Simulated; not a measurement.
System: BN, space group P6_3mc (No. 186).

The given structure:
```
CELL_PARAMETERS angstrom
2.55394 0.00000 0.00000
-1.27697 2.21178 0.00000
0.00000 0.00000 4.22685
ATOMIC_POSITIONS crystal
N 0.33333 0.66667 0.12528
N 0.66667 0.33333 0.62528
B 0.33333 0.66667 0.49972
B 0.66667 0.33333 0.99972
```

How it was computed, with an electronic-structure code: plane-wave DFT, no spin polarisation; energies at scaled volumes of the given cell, shape and fractions fixed, counted from the fit's minimum, third-order Birch-Murnaghan fit. Level: LDA.

- k mesh: 12×12×6
- occupations: Fermi–Dirac
- smearing width: 0.05 eV
- potentials: built-in PAW
- wave cutoff: 420 eV
- density cutoff: 1680 eV

Predict the energy and pressure against volume. The volume takes the values 5.6110, 5.7303, 5.8497, 5.9691, 6.0885, 6.2079, 6.3273 Å³/atom.

A third-order Birch–Murnaghan fit gives V0 = 5.75 Å³/atom, B0 = 402 GPa and B′ = 3.6. The energy is 4.70 meV/atom at volume 5.6110 Å³/atom and 61.60 meV/atom at 6.3273 Å³/atom; the lowest computed point is at volume 5.7303 Å³/atom (0.13 meV/atom). The pressure falls from 10.68 GPa at volume 5.6110 Å³/atom to −32.04 GPa at 6.3273 Å³/atom, and changes sign near 5.76 Å³/atom.

```csv
volume (Å³/atom),energy (meV/atom),pressure (GPa)
5.6110,4.70,10.68
5.7303,0.13,1.74
5.8497,1.92,-6.38
5.9691,9.44,-13.75
6.0885,22.20,-20.44
6.2079,39.75,-26.52
6.3273,61.60,-32.04
```

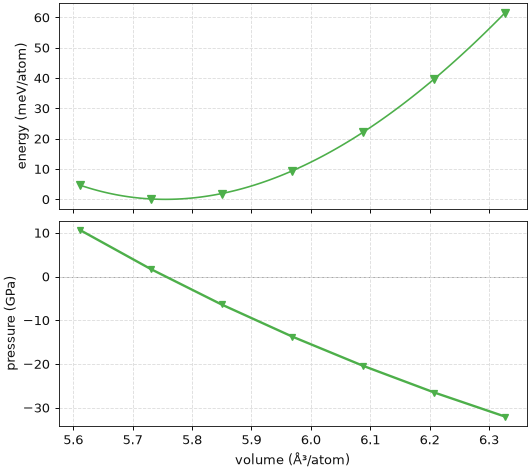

Caveats: the atomic fractions, and in a volume scan the shape, are frozen while scaling, which makes layered, chain and framework solids too stiff.

A run of the LDA equation of state behind this (4 atoms in its input) needed 9.9 s (wall time) on one thread of Intel Xeon at 2.3 GHz. The host was shared with other jobs. The program was a development build.
